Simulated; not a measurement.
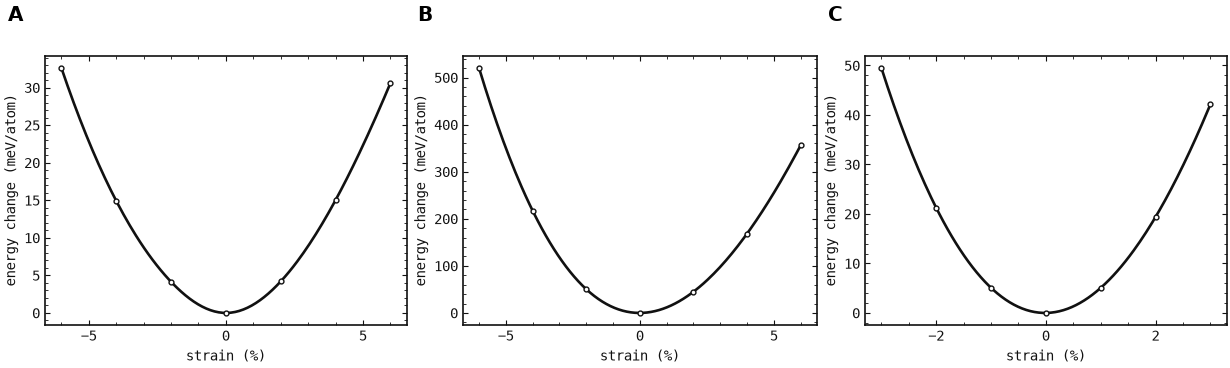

Each panel shows the energy change against strain for one of these solids: Mo, Im-3m (No. 229), 15.6 Å³/atom, strain kind isotropic; Ti, Fm-3m (No. 225), 17.4 Å³/atom, strain kind biaxial ab; TiAl₃, I4/mmm (No. 139), 15.7 Å³/atom, strain kind isotropic.

How it was computed, with an electronic-structure code: energy, stress and cell of a relaxed crystal along a series of strains, atoms and what the cell freedom names relaxed within the symmetry; stress is positive in compression; plane waves with PAW datasets, Γ-centred k mesh; energies extrapolated to zero smearing. Level: r2SCAN, no spin polarisation.

### Match the panels to the solids.

A is Ti (energy change from 0.00 meV/atom to 32.63 meV/atom); B is Mo (energy change from 0 meV/atom to 521 meV/atom); C is TiAl₃ (energy change from 0.00 meV/atom to 49.52 meV/atom).

For Mo, limits of the calculation: far from the equilibrium volume.

Timing: 21 timed runs behind this (inputs of 2 to 8 atoms) took 4.1 s to 1.7 min of wall time each (median 36 s), on one thread of various Arm Neoverse and Intel Xeon processors. The hosts were shared with other jobs. The program was a development build.
